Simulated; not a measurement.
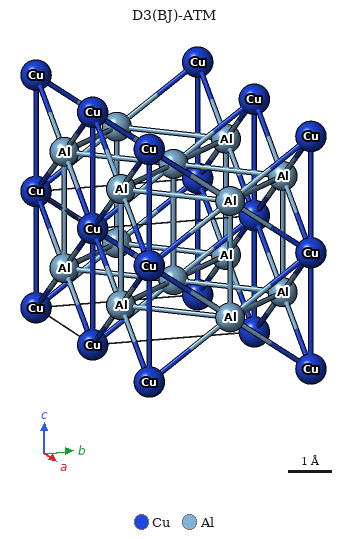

A crystal of Al$_{2}$Cu (set up in P4/mmm), relaxed (cell and atoms) with several dispersion corrections. The picture shows the result with D3(BJ)-ATM. The picture is a ball-and-stick view of the cell of the calculation, repeated 2 × 1 × 2 with one cell outlined, seen slightly off an axis.

Computed with an electronic-structure code: PBEsol, built-in PAW. Settings: plane-wave cutoff 420 eV; k-point mesh 7 × 7 × 9; occupations fermi-dirac; smearing width 0.05 eV; no spin polarisation; cell and atoms relaxed; force threshold 0.01 eV/Å.

```csv
dispersion correction,volume (Å³/atom),a (Å),c (Å)
D3(BJ)-ATM,15.365,4.043,2.820
D3(BJ),15.279,4.035,2.815
none,15.840,4.086,2.846
D4,?,?,?
```

One row is withheld. What does the calculation give there?

Answer. With D4 the volume falls between D3(BJ)-ATM (15.365) and none (15.840). The calculation gives 15.511 Å³/atom (a = 4.056 Å, c = 2.828 Å). In order of volume: D3(BJ) < D3(BJ)-ATM < D4 < none; the spread is 3.7 %.

Cost: 4 timed runs behind this (inputs of 3 atoms) needed 15 to 18 s of wall time each, on 2 threads of Intel Xeon at 2.5 GHz (Skylake/Cascade Lake). The hosts were shared, so the times are rough. The program was a development build.
